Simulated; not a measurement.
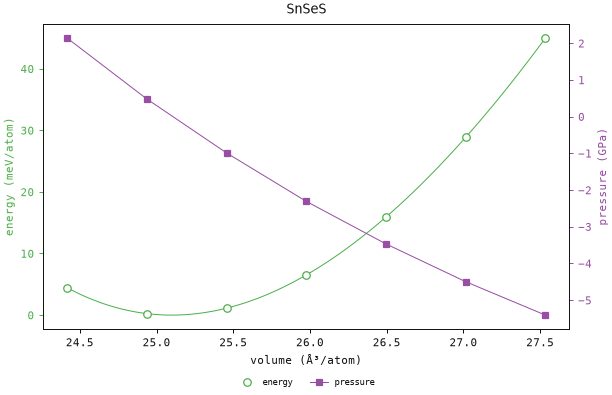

The plot gives the computed energy and pressure against volume for SnSeS, space group P3m1 (No. 156).

Cell as given: a = 3.760 Å, b = 3.760 Å, c = 6.364 Å, α = 90.00°, β = 90.00°, γ = 120.00°; 3 atoms.

Computed with an electronic-structure code: plane-wave DFT, no spin polarisation; energies at scaled volumes of the given cell, shape and fractions fixed, counted from the fit's minimum, third-order Birch-Murnaghan fit. Level: LDA.

```
       setting        value
        k mesh        8×8×4
   occupations  Fermi–Dirac
smearing width      0.05 eV
    potentials   built-in PAW
   wave cutoff       420 eV
density cutoff      1680 eV
```

What equilibrium volume and bulk modulus follow from the curve?

A third-order Birch–Murnaghan fit gives V0 = 25.10 Å³/atom, B0 = 72.9 GPa and B′ = 4.8.

How does the pressure vary with volume?

It falls from 2.14 GPa at volume 24.42 Å³/atom to −5.41 GPa at 27.53 Å³/atom, and changes sign near 25.11 Å³/atom.

Limits of the calculation: the atomic fractions, and in a volume scan the shape, are frozen while scaling, which makes layered, chain and framework solids too stiff.

The LDA equation of state behind this (3 atoms in its input) took 22 s on 2 threads of Intel Xeon Platinum 8259CL (Skylake/Cascade Lake). The host was shared, so the time is rough. The program was a development build.
